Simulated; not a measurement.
Geometry relaxation of ZnSe (part 1 of 3)

ZnSe (slab, 16 atoms in the cell), computed with DFT PBE, scalar-relativistic, plane waves, PAW, no spin polarisation.

The structure derives from an entry of the Crystallography Open Database. The input holds or restrains some coordinates. It belongs to a series of runs on one base structure; here: clean slab, lower planes held. Figures and captions count atoms from 1; the log counts them from 0 in places.

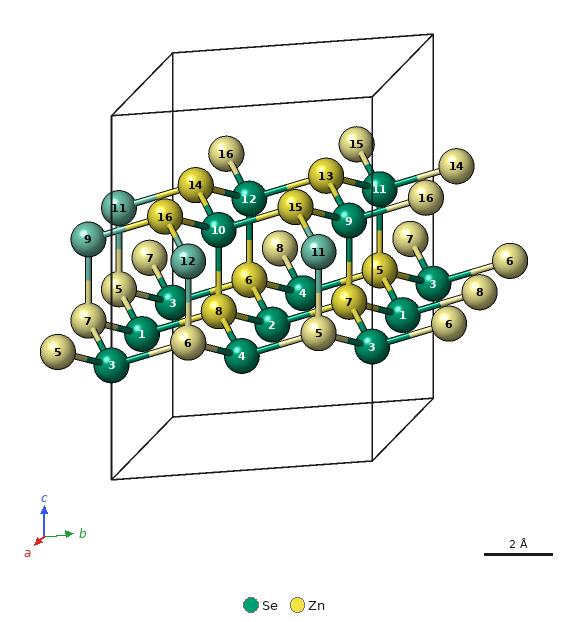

**Figure 1.** The starting structure (ball-and-stick view of the cell of the calculation, with the vacuum cut short, seen slightly off an axis; neighbours outside the cell are drawn fainter; atoms are numbered from 1 in the order of the input). An atom can appear more than once, as a periodic image.

The input
```yaml
crystal:
  lattice:
    - [8.10604627, 0.0, 0.0]
    - [-4.053023135, 7.0200419941, 0.0]
    - [0.0, 0.0, 20.1365994152]
  atoms:
    - { symbol: Se, position: [0.5, 0.0, 0.3972865445] }
    - { symbol: Se, position: [0.5, 0.5, 0.3972865445] }
    - { symbol: Se, position: [0.0, 0.0, 0.3972865445] }
    - { symbol: Se, position: [0.0, 0.5, 0.3972865445] }
    - { symbol: Zn, position: [0.1666666667, 0.8333333333, 0.4383719267] }
    - { symbol: Zn, position: [0.1666666667, 0.3333333333, 0.4383719267] }
    - { symbol: Zn, position: [0.6666666667, 0.8333333333, 0.4383719267] }
    - { symbol: Zn, position: [0.6666666667, 0.3333333333, 0.4383719267] }
    - { symbol: Se, position: [0.6666666667, 0.8333333333, 0.5616280733] }
    - { symbol: Se, position: [0.6666666667, 0.3333333333, 0.5616280733] }
    - { symbol: Se, position: [0.1666666667, 0.8333333333, 0.5616280733] }
    - { symbol: Se, position: [0.1666666667, 0.3333333333, 0.5616280733] }
    - { symbol: Zn, position: [0.3333333333, 0.6666666667, 0.6027134555] }
    - { symbol: Zn, position: [0.3333333333, 0.1666666667, 0.6027134555] }
    - { symbol: Zn, position: [0.8333333333, 0.6666666667, 0.6027134555] }
    - { symbol: Zn, position: [0.8333333333, 0.1666666667, 0.6027134555] }
basis:
  ecutwfc: 420
kpoints:
  mp_grid: { grid: [2, 2, 1] }
hamiltonian:
  xc: pbe
scf:
  occupations: { method: gaussian, width: 0.05 }
output:
  forces: true
  eigenvalues: true
  write_density: true
  write_potential: true
  elf: true
  volumetric_format: npy
relax:
  adjacent_minimum: "off"
  f_tol: 0.03
  max_steps: 70
  constraints: [{ sites: [0, 1, 2, 3, 4, 5, 6, 7] }]
efield:
  axis: 3
  dipole_correction: true
  ramp_width: 0.04
```

Launch command:
```bash
dft run input.yaml --threads 4 --pin off --max-ram 10240MiB --backend cpu --events-out ev --progress --plain --runs-dir out
```

Output
```
Engine: dft, x86_64-unknown-linux-gnu
Pseudopotentials: kind: paw
Pseudopotential: Se, paw, valence charge 16, recommended cutoff 420 eV (normal), Se.paw
Pseudopotential: Zn, paw, valence charge 12, recommended cutoff 420 eV (normal), Zn.paw
Functional definition: PBE
  parameter kappa = 0.804
  parameter beta = 0.06672455060314922
  exchange = pbe_x(kappa = kappa, mu = beta*pi^2/3)
  correlation = pbe_c(beta = beta)
Crystal: 16 atoms, lattice volume = 1145.869 Å³
Basis set: ecut = 420 eV, 22501 PW (Γ), exchange–correlation on 120×120×270 points (8 copies of the dense FFT grid, shifted against one another)
Bands: 135, of which v1, the nominal top of the filled ones, is band 112 counted from 1 (111 counted from 0)
Symmetry: 24 space group operations
Space group: P3m1 (ITA 156), of the structure as read, at distance tolerance 1.0e-4 Å
k-points: 2 of 4
Non-local potential: Se, projectors of the file, l = 0: 2, l = 1: 2, l = 2: 3, l = 3: 1
Non-local potential: Zn, projectors of the file, l = 0: 2, l = 1: 2, l = 2: 3, l = 3: 1
PAW form: soft (Blöchl's): semilocal exchange-correlation on the pseudo side does not see the compensation charge
PAW one-centre angular grid: Se, 590 points (default); XC on 64 Gauss nodes
PAW one-centre angular grid: Zn, 590 points (default); XC on 64 Gauss nodes
Initial density: superposition of atomic densities (neutral atoms: chi_scale 0, normalization atom), corrected by the library's trained network
Initial wavefunctions: pseudopotential atomic-orbital guess
Functional: x = pbe(κ = 0.804, μ = 0.2195149727645171), c = pbe(β = 0.06672455060314922)
SCF iter   1: F=—  HF=-70310.848208 eV  |F-HF|=—  |Δ(HF+E_count)|=         —  Δρ=1.96e-3  dr2=5.43e-1  ethr=1.77e-3  p=0.888 e·Å  D=1.40e-1 V/Å  ΔV_dip=-2.82 eV  dr2_dipole=2.13e-1  V_vac-E_F(+/−)=3.03/5.86 eV  ⟨swp⟩=7.0  Hψ=1104  notcnv=0  defer=19
efield: sawtooth ramp at fractional position 0.9800 (placed from the atoms, in the widest stretch of the axis that holds none; the zero of the levels goes with the place), width 0.0400; the density the first Hamiltonian is built on has a dipole p = 0.888 e·Å; the dipole correction subtracts the counter field D = 1.40e-1 V/Å, which shifts the + side's vacuum level by -2.82 eV against the − side's; the planar-averaged density in the ramp window peaks in size at 2.5e-5 e/Å³
preconditioner: auto → Resta (q_TF=auto, 2.078 Å⁻¹)  ε∞=2.7  [insulator: Δε(μ)=0.514 eV  Ē_g=9.997 eV  σ=0.050 eV  W_gap=1.00  n_scr=186 (ndim 8)  ℏωp=13.2 eV  f_vac=0.636  D(μ)=0.00/eV (n_scr^D=0)  ε∞_Penn≈2.7  vacuum switching on, ρ_ref=7.2e-3 e/Å³]
SCF iter   2: F=—  HF=-70310.891198 eV  |F-HF|=—  |Δ(HF+E_count)|=   4.30e-2  Δρ=3.54e-3  dr2=1.65e0  ethr=2.43e-4  p=1.222 e·Å  D=1.93e-1 V/Å  ΔV_dip=-3.89 eV  dr2_dipole=6.76e-1  V_vac-E_F(+/−)=2.27/6.16 eV  ⟨swp⟩=3.0  Hψ=356  notcnv=0  defer=38  recentre
preconditioner: auto → LDOS  [metal: Δε(μ)=0.024 eV  Ē_g=9.781 eV  σ=0.050 eV  W_gap=0.25  n_scr=186 (ndim 8)  ℏωp=13.2 eV  f_vac=0.636  D(μ)=14.63/eV (n_scr^D=50)  β→1.0]
SCF iter   3: F=—  HF=-70310.791925 eV  |F-HF|=—  |Δ(HF+E_count)|=   9.93e-2  Δρ=1.10e-3  dr2=1.44e-1  ethr=2.43e-4  p=0.972 e·Å  D=1.54e-1 V/Å  ΔV_dip=-3.09 eV  dr2_dipole=5.14e-2  V_vac-E_F(+/−)=2.84/5.94 eV  ⟨swp⟩=2.5  Hψ=289  notcnv=0  defer=38
SCF iter   4: F=—  HF=-70310.768726 eV  |F-HF|=—  |Δ(HF+E_count)|=   2.32e-2  Δρ=4.71e-4  dr2=7.24e-3  ethr=6.45e-5  p=1.035 e·Å  D=1.63e-1 V/Å  ΔV_dip=-3.29 eV  dr2_dipole=2.01e-3  V_vac-E_F(+/−)=2.66/5.96 eV  ⟨swp⟩=1.5  Hψ=332  notcnv=0  defer=33
SCF iter   5: F=—  HF=-70310.768185 eV  |F-HF|=—  |Δ(HF+E_count)|=   5.40e-4  Δρ=1.94e-4  dr2=2.75e-3  ethr=3.23e-6  p=1.064 e·Å  D=1.68e-1 V/Å  ΔV_dip=-3.38 eV  dr2_dipole=9.34e-4  V_vac-E_F(+/−)=2.59/5.97 eV  ⟨swp⟩=2.0  Hψ=382  notcnv=0  defer=33
SCF iter   6: F=—  HF=-70310.767879 eV  |F-HF|=—  |Δ(HF+E_count)|=   3.07e-4  Δρ=8.10e-5  dr2=3.38e-4  ethr=1.23e-6  p=1.057 e·Å  D=1.67e-1 V/Å  ΔV_dip=-3.36 eV  dr2_dipole=9.42e-5  V_vac-E_F(+/−)=2.60/5.96 eV  ⟨swp⟩=1.5  Hψ=263  notcnv=0  defer=33
SCF iter   7: F=-70310.767857 eV  HF=-70310.767864 eV  |F-HF|=6.57e-6  |Δ(HF+E_count)|=   1.52e-5  Δρ=3.43e-5  dr2=1.38e-5  ethr=1.00e-8  p=1.055 e·Å  D=1.67e-1 V/Å  ΔV_dip=-3.35 eV  dr2_dipole=1.70e-8  V_vac-E_F(+/−)=2.60/5.96 eV  ⟨swp⟩=30.0  Hψ=3041  notcnv=0
SCF 1 converged in 7 iterations: F = -70310.767857 eV  dr2 = 1.38e-5
  greatest PAW one-centre occupation: 1.000 electrons in one spin orbital (limit 2), on the Se atom at site 11 (counted from 0), in its partial waves of l = 2
relax step   1: F+E_penalty+E_count = -70310.76785697 eV  Δ(F+E_penalty+E_count) = +0.000e0 eV  max|allowed force component| = 1.470e0 eV/Å  Δτ_max = 0.0000 Å  (7 SCF iters, dr2 threshold 2.25e-5 eV, accepted)
Initial density: handed on by an earlier stage of this run
Initial wavefunctions: those handed on with the density
iter 1 solved again at ethr=8.15e-5 eV; its pass at ethr=3.10e-3 eV (dr2=1.83e-1 eV) is discarded
SCF iter   1: F=—  HF=-70311.528063 eV  |F-HF|=—  |Δ(HF+E_count)|=         —  Δρ=2.57e-3  dr2=1.76e-1  ethr=8.15e-5  p=1.055 e·Å  D=1.67e-1 V/Å  ΔV_dip=-3.35 eV  dr2_dipole=1.59e-2  V_vac-E_F(+/−)=2.63/5.99 eV  ⟨swp⟩=1.0  Hψ=941  notcnv=0  defer=33
efield: sawtooth ramp at fractional position 0.9800 (handed on by an earlier solve), width 0.0400; the density the first Hamiltonian is built on has a dipole p = 1.055 e·Å; the dipole correction subtracts the counter field D = 1.67e-1 V/Å, which shifts the + side's vacuum level by -3.35 eV against the − side's; the planar-averaged density in the ramp window peaks in size at 2.8e-6 e/Å³
preconditioner: auto → LDOS  [insulator: Δε(μ)=0.156 eV  Ē_g=9.899 eV  σ=0.050 eV  W_gap=0.97  n_scr=186 (ndim 8)  ℏωp=13.2 eV  f_vac=0.642  D(μ)=1.39/eV (n_scr^D=2)  ε∞_Penn≈2.8  β→1.0]
SCF iter   2: F=—  HF=-70311.577395 eV  |F-HF|=—  |Δ(HF+E_count)|=   4.93e-2  Δρ=3.29e-3  dr2=8.54e-1  ethr=7.85e-5  p=1.101 e·Å  D=1.74e-1 V/Å  ΔV_dip=-3.50 eV  dr2_dipole=2.01e-1  V_vac-E_F(+/−)=2.70/6.20 eV  ⟨swp⟩=2.5  Hψ=397  notcnv=0  defer=33  recentre
SCF iter   3: F=—  HF=-70311.501376 eV  |F-HF|=—  |Δ(HF+E_count)|=   7.60e-2  Δρ=1.23e-3  dr2=5.97e-2  ethr=7.85e-5  p=1.040 e·Å  D=1.64e-1 V/Å  ΔV_dip=-3.31 eV  dr2_dipole=1.18e-2  V_vac-E_F(+/−)=2.72/6.03 eV  ⟨swp⟩=2.0  Hψ=455  notcnv=0  defer=31
SCF iter   4: F=—  HF=-70311.495602 eV  |F-HF|=—  |Δ(HF+E_count)|=   5.77e-3  Δρ=2.97e-4  dr2=4.71e-3  ethr=2.67e-5  p=1.050 e·Å  D=1.66e-1 V/Å  ΔV_dip=-3.34 eV  dr2_dipole=1.00e-6  V_vac-E_F(+/−)=2.72/6.06 eV  ⟨swp⟩=2.0  Hψ=277  notcnv=0  defer=31
SCF iter   5: F=—  HF=-70311.494659 eV  |F-HF|=—  |Δ(HF+E_count)|=   9.43e-4  Δρ=1.16e-4  dr2=3.14e-4  ethr=2.10e-6  p=1.046 e·Å  D=1.65e-1 V/Å  ΔV_dip=-3.33 eV  dr2_dipole=3.63e-5  V_vac-E_F(+/−)=2.74/6.07 eV  ⟨swp⟩=2.0  Hψ=384  notcnv=0  defer=31
SCF iter   6: F=-70311.494680 eV  HF=-70311.494694 eV  |F-HF|=1.44e-5  |Δ(HF+E_count)|=   3.49e-5  Δρ=2.68e-5  dr2=2.33e-5  ethr=4.46e-8  p=1.046 e·Å  D=1.65e-1 V/Å  ΔV_dip=-3.33 eV  dr2_dipole=5.45e-6  V_vac-E_F(+/−)=2.74/6.07 eV  ⟨swp⟩=19.5  Hψ=2923  notcnv=0
SCF 2 converged in 6 iterations: F = -70311.494680 eV  dr2 = 2.33e-5
relax step   2: F+E_penalty+E_count = -70311.49467960 eV  Δ(F+E_penalty+E_count) = -7.268e-1 eV  max|allowed force component| = 7.263e-1 eV/Å  Δτ_max = 0.1372 Å  (6 SCF iters, dr2 threshold 1.00e-4 eV, accepted)
[... from here on the SCF iterations and repeated set-up lines of each step are left out, up to the last step ...]
SCF 3 converged in 9 iterations: F = -70311.802994 eV  dr2 = 3.07e-5
relax step   3: F+E_penalty+E_count = -70311.80299378 eV  Δ(F+E_penalty+E_count) = -3.083e-1 eV  max|allowed force component| = 1.875e-1 eV/Å  Δτ_max = 0.1887 Å  (9 SCF iters, dr2 threshold 3.30e-5 eV, accepted)
SCF 4 converged in 10 iterations: F = -70311.850825 eV  dr2 = 3.44e-7
relax step   4: F+E_penalty+E_count = -70311.85082496 eV  Δ(F+E_penalty+E_count) = -4.783e-2 eV  max|allowed force component| = 3.803e-2 eV/Å  Δτ_max = 0.1014 Å  (10 SCF iters, dr2 threshold 2.34e-6 eV, accepted)
SCF 5 converged in 7 iterations: F = -70311.854080 eV  dr2 = 3.28e-8
relax step   5: F+E_penalty+E_count = -70311.85407959 eV  Δ(F+E_penalty+E_count) = -3.255e-3 eV  max|allowed force component| = 3.462e-2 eV/Å  Δτ_max = 0.0175 Å  (7 SCF iters, accepted)
SCF 6 converged in 9 iterations: F = -70311.864602 eV  dr2 = 2.13e-8
relax step   6: F+E_penalty+E_count = -70311.86460160 eV  Δ(F+E_penalty+E_count) = -1.052e-2 eV  max|allowed force component| = 2.723e-2 eV/Å  Δτ_max = 0.1228 Å  (9 SCF iters, accepted)
SCF 7 converged in 8 iterations: F = -70311.866906 eV  dr2 = 3.32e-8
relax step   7: F+E_penalty+E_count = -70311.86690632 eV  Δ(F+E_penalty+E_count) = -2.305e-3 eV  max|allowed force component| = 2.308e-2 eV/Å  Δτ_max = 0.0327 Å  (8 SCF iters, accepted)
SCF 8 converged in 9 iterations: F = -70311.911127 eV  dr2 = 6.19e-8
relax step   8: F+E_penalty+E_count = -70311.91112694 eV  Δ(F+E_penalty+E_count) = -4.422e-2 eV  max|allowed force component| = 1.074e-1 eV/Å  Δτ_max = 0.1950 Å  (9 SCF iters, accepted)
SCF 9 converged in 7 iterations: F = -70312.064957 eV  dr2 = 3.19e-6
relax step   9: F+E_penalty+E_count = -70312.06495668 eV  Δ(F+E_penalty+E_count) = -1.538e-1 eV  max|allowed force component| = 2.551e-1 eV/Å  Δτ_max = 0.1943 Å  (7 SCF iters, dr2 threshold 8.29e-6 eV, accepted)
SCF 10 converged in 6 iterations: F = -70312.301548 eV  dr2 = 2.06e-5
relax step  10: F+E_penalty+E_count = -70312.30154804 eV  Δ(F+E_penalty+E_count) = -2.366e-1 eV  max|allowed force component| = 1.170e-1 eV/Å  Δτ_max = 0.1982 Å  (6 SCF iters, dr2 threshold 6.51e-5 eV, accepted)
SCF 11 converged in 7 iterations: F = -70312.351751 eV  dr2 = 1.92e-7
relax step  11: F+E_penalty+E_count = -70312.35175087 eV  Δ(F+E_penalty+E_count) = -5.020e-2 eV  max|allowed force component| = 8.047e-2 eV/Å  Δτ_max = 0.0899 Å  (7 SCF iters, dr2 threshold 2.88e-6 eV, accepted)
SCF 12 converged in 7 iterations: F = -70312.405509 eV  dr2 = 9.96e-7
relax step  12: F+E_penalty+E_count = -70312.40550871 eV  Δ(F+E_penalty+E_count) = -5.376e-2 eV  max|allowed force component| = 7.169e-2 eV/Å  Δτ_max = 0.1956 Å  (7 SCF iters, dr2 threshold 1.36e-6 eV, accepted)
SCF 13 converged in 5 iterations: F = -70312.406937 eV  dr2 = 1.80e-6
relax step  13: F+E_penalty+E_count = -70312.40693675 eV  Δ(F+E_penalty+E_count) = -1.428e-3 eV  max|allowed force component| = 4.257e-2 eV/Å  Δτ_max = 0.0200 Å  (5 SCF iters, dr2 threshold 2.43e-6 eV, accepted)
SCF iter   1: F=—  HF=-70312.408108 eV  |F-HF|=—  |Δ(HF+E_count)|=         —  Δρ=1.80e-4  dr2=2.26e-3  ethr=1.05e-5  p=0.378 e·Å  D=5.96e-2 V/Å  ΔV_dip=-1.20 eV  dr2_dipole=6.84e-4  V_vac-E_F(+/−)=4.48/5.68 eV  ⟨swp⟩=2.0  Hψ=481  notcnv=0  defer=37
efield: sawtooth ramp at fractional position 0.9800 (handed on by an earlier solve), width 0.0400; the density the first Hamiltonian is built on has a dipole p = 0.378 e·Å; the dipole correction subtracts the counter field D = 5.96e-2 V/Å, which shifts the + side's vacuum level by -1.20 eV against the − side's; the planar-averaged density in the ramp window peaks in size at 1.3e-5 e/Å³
preconditioner: auto → Resta (q_TF=auto, 2.078 Å⁻¹)  ε∞=2.6  [insulator: Δε(μ)=0.989 eV  Ē_g=10.372 eV  σ=0.050 eV  W_gap=1.00  n_scr=186 (ndim 8)  ℏωp=13.2 eV  f_vac=0.661  D(μ)=0.00/eV (n_scr^D=0)  ε∞_Penn≈2.6  vacuum switching on, ρ_ref=7.8e-3 e/Å³]
SCF iter   2: F=—  HF=-70312.407783 eV  |F-HF|=—  |Δ(HF+E_count)|=   3.25e-4  Δρ=1.47e-4  dr2=7.29e-4  ethr=1.01e-6  p=0.396 e·Å  D=6.25e-2 V/Å  ΔV_dip=-1.26 eV  dr2_dipole=1.95e-4  V_vac-E_F(+/−)=4.45/5.70 eV  ⟨swp⟩=2.0  Hψ=331  notcnv=0  defer=37
SCF iter   3: F=—  HF=-70312.407660 eV  |F-HF|=—  |Δ(HF+E_count)|=   1.23e-4  Δρ=6.05e-5  dr2=5.57e-5  ethr=3.26e-7  p=0.389 e·Å  D=6.15e-2 V/Å  ΔV_dip=-1.24 eV  dr2_dipole=2.73e-6  V_vac-E_F(+/−)=4.46/5.70 eV  ⟨swp⟩=2.0  Hψ=266  notcnv=0  defer=37
SCF iter   4: F=—  HF=-70312.407895 eV  |F-HF|=—  |Δ(HF+E_count)|=   2.35e-4  Δρ=1.32e-5  dr2=2.86e-6  ethr=2.49e-8  p=0.390 e·Å  D=6.16e-2 V/Å  ΔV_dip=-1.24 eV  dr2_dipole=5.29e-8  V_vac-E_F(+/−)=4.46/5.70 eV  ⟨swp⟩=2.0  Hψ=373  notcnv=0  defer=37
SCF iter   5: F=—  HF=-70312.407895 eV  |F-HF|=—  |Δ(HF+E_count)|=   5.47e-8  Δρ=4.78e-6  dr2=3.07e-7  ethr=1.28e-9  p=0.390 e·Å  D=6.16e-2 V/Å  ΔV_dip=-1.24 eV  dr2_dipole=3.28e-9  V_vac-E_F(+/−)=4.46/5.70 eV  ⟨swp⟩=2.0  Hψ=417  notcnv=0  defer=37
SCF iter   6: F=—  HF=-70312.407895 eV  |F-HF|=—  |Δ(HF+E_count)|=   2.17e-7  Δρ=4.39e-6  dr2=1.41e-7  ethr=4.46e-11  p=0.390 e·Å  D=6.16e-2 V/Å  ΔV_dip=-1.24 eV  dr2_dipole=1.55e-9  V_vac-E_F(+/−)=4.46/5.70 eV  ⟨swp⟩=17.0  Hψ=2276  notcnv=0
SCF iter   7: F=-70312.407895 eV  HF=-70312.407895 eV  |F-HF|=1.38e-8  |Δ(HF+E_count)|=   5.14e-8  Δρ=6.48e-7  dr2=4.16e-9  ethr=4.46e-11  p=0.390 e·Å  D=6.16e-2 V/Å  ΔV_dip=-1.24 eV  dr2_dipole=2.85e-10  V_vac-E_F(+/−)=4.46/5.70 eV  ⟨swp⟩=11.0  Hψ=1851  notcnv=0
SCF 14 converged in 7 iterations: F = -70312.407895 eV  dr2 = 4.16e-9
relax step  14: F+E_penalty+E_count = -70312.40789502 eV  Δ(F+E_penalty+E_count) = -9.583e-4 eV  max|allowed force component| = 8.629e-4 eV/Å  Δτ_max = 0.0081 Å  (7 SCF iters, accepted)
```

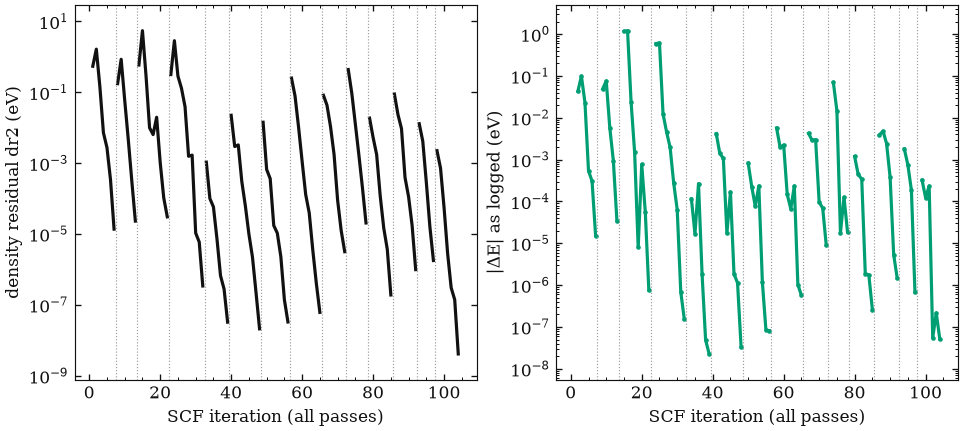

**Figure 2.** Convergence of the self-consistent field: density residual dr2 and size of the energy change against the SCF iteration. The dotted lines part the SCF passes of the relaxation: geometry steps, rejected trials and re-solves on a re-selected basis. The 14 passes take 5 to 10 iterations each, 104 in all.

Run time: a run of the PBE relaxation behind this (16 atoms in its input) needed 97 s of wall time on 4 threads of Arm Neoverse V1, with a peak memory of 1.8 GiB. The host was shared, and the program was a development build.
